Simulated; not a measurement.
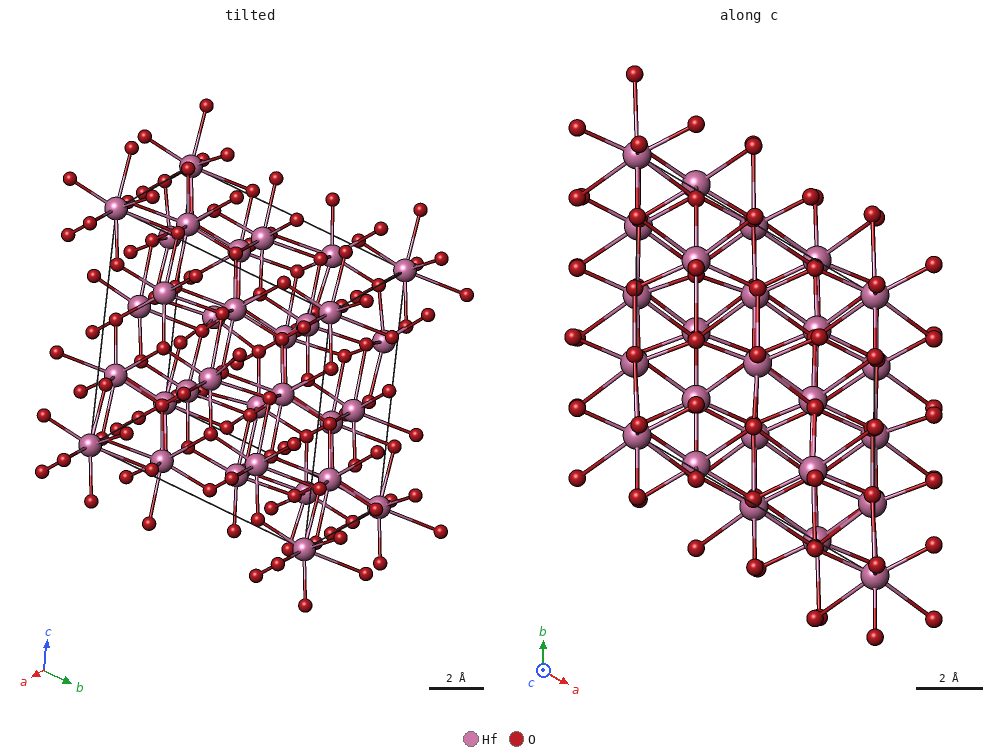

This ball-and-stick model is shown slightly off an axis and along the c axis. The box is the simulation cell; atoms on or close to its faces, edges and corners are drawn wherever they repeat. A few atoms beyond the faces are included.

State composition, symmetry and coordination.

The structure is one of Hf16O31. Symmetry: Fmm2 (No. 42), face-centred orthorhombic lattice. There are 47 atoms in the cell: 16 Hf, 31 O. The coordination, counted out to bonding distance, is Hf 6 to 8 (mean 7.6) and O 3 to 4 (mean 3.9). Some metal-metal contacts may not be counted.

It goes back to a structure listed in the Materials Project, repeated into a supercell with a point defect put in. The atoms were relaxed in a fixed cell with DFT PBE, scalar-relativistic, plane waves, PAW.

Timing: the PBE relaxation behind this (47 atoms in its input) took 5.7 min (wall time) on 4 threads of Arm Neoverse V2, with a peak memory of 3 GiB. The host was shared with other jobs. The program was a development build.
